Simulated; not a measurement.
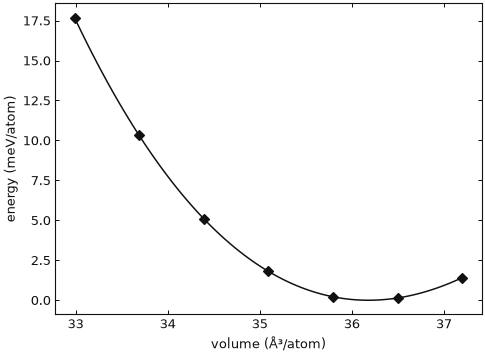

The plot gives the computed energy against volume for RbCl, space group Fm-3m (No. 225).

Cell as given: a = 4.630 Å, b = 4.630 Å, c = 4.630 Å, α = 60.00°, β = 60.00°, γ = 60.00°; 2 atoms.

How it was computed, with an electronic-structure code: plane-wave DFT, no spin polarisation; energies at scaled volumes of the given cell, shape and fractions fixed, counted from the fit's minimum, third-order Birch-Murnaghan fit. Level: r2SCAN.

- k mesh: 7×7×7
- occupations: Fermi–Dirac
- smearing width: 0.05 eV
- potentials: built-in PAW
- wave cutoff: 500 eV
- density cutoff: 2000 eV

This calculation gives: equilibrium volume 36.18 Å³/atom and bulk modulus 16.7 GPa.

Now Rb is replaced by Ag on all its sites, which gives AgCl in the same structure. The second calculation uses k mesh 8×8×8. Predict the effect.

The equilibrium volume falls from 36.18 to 21.31 Å³/atom (−41 %) and the bulk modulus rises from 16.7 to 50.4 GPa (+202 %).

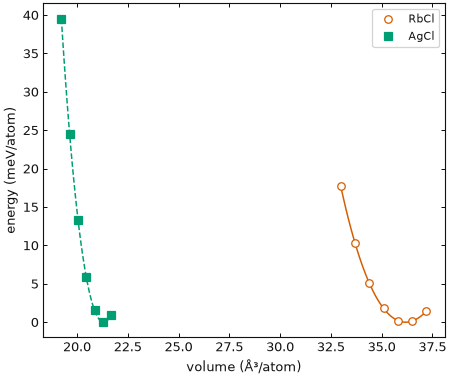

The two results together.

V0 and the bulk modulus come from third-order Birch–Murnaghan fits.

Cost: of two timed runs behind this (r2SCAN equation of state; inputs of 2 atoms), the shorter needed 16 s of wall time and the longer 18 s, on 2 threads of AMD EPYC 7R43 (Zen 3) or Intel Xeon Platinum 8259CL (Skylake/Cascade Lake). The hosts were shared, so the times are rough. The program was a development build.
